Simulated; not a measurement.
System: EuP.

Input file:

```
crystal:
  lattice:
    - [0.0, 2.9580733393, 2.9580733393]
    - [2.9580733393, 0.0, 2.9580733393]
    - [2.9580733393, 2.9580733393, 0.0]
  atoms:
    - { symbol: Eu, position: [0.0, 0.0, 0.0], spin: 7.0 }
    - { symbol: P, position: [0.5, 0.5, 0.5] }
magnetization:
  spin_polarized: true
kpoints:
  mp_grid: { grid: [8, 8, 8] }
scf:
  occupations: { method: fermi_dirac, width: 0.05 }
hamiltonian:
  xc: lda
  pseudopotentials: { kind: paw }
output:
  forces: true
  stress: true
  eigenvalues: true
  write_density: true
  write_potential: true
  elf: true
  volumetric_format: npy
```

Command:

```sh
dft run input.yaml --threads 2 --pin off --max-ram 5120MiB --backend cpu --events-out ev --progress --plain --runs-dir out
```

Below, planes, directions and counts refer to the conventional cell (a = 5.92 Å, b = 5.92 Å, c = 5.92 Å, α = 90.00°, β = 90.00°, γ = 90.00°).

Space group Fm-3m; a structure from a database of computed crystals, not necessarily the ambient phase; computed pressure about −6 GPa in this cell; no Hubbard U on the f states and no spin–orbit coupling; spin-polarised.

Computed with DFT, LDA, PAW with the program's default frozen-core files, scalar-relativistic.

What will maps of the valence pseudo-density, electron localisation function and spin density show?

Answer. Eu–P (2.96 Å): ρ is about 0.22 e/Å³ halfway; the ELF peaks at about 0.85 in the valence shell of P, 0.9 Å from its nucleus, and drops to about 0.15 between the two atoms.
The spin density sits on Eu: +6.4 μB (×4) in one cell of 8 atoms, with smaller moments on other sites: P (up to −0.20 μB): parallel moments, as they must be, since the calculation's own cell holds one magnetic site. The cell of the calculation (2 atoms) carries 6.3 μB of net spin moment.

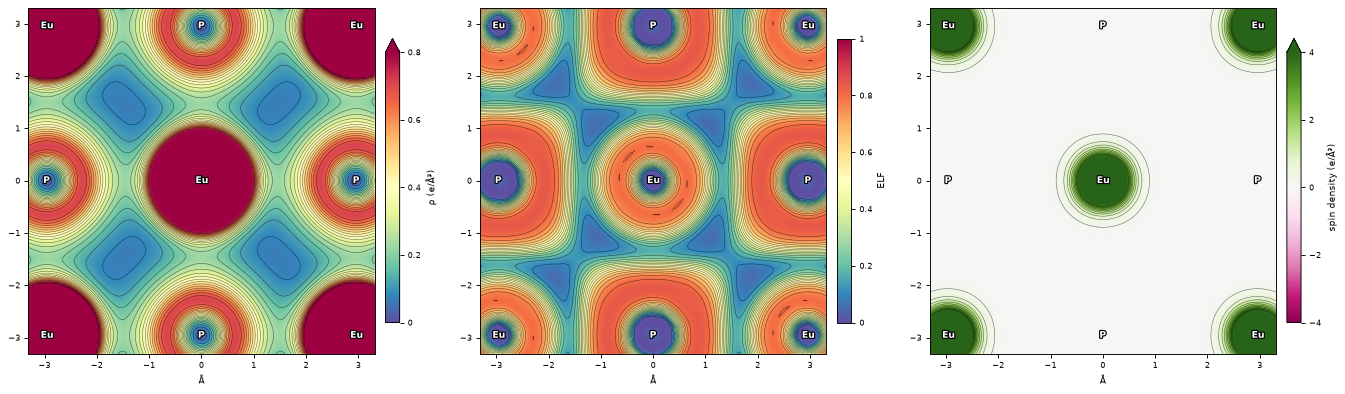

Computed valence pseudo-density, electron localisation function and spin density on the (010) plane of the conventional cell, in this order. 

The density is the valence pseudo-density of a PAW calculation; it isn't the true density close to the nuclei.

Run time: the run behind this (2 atoms in its input) needed 2.8 s of wall time on 2 threads of Arm Neoverse V2, with a peak memory of 0.37 GiB. The host was shared, so the time is rough. The program was a development build.
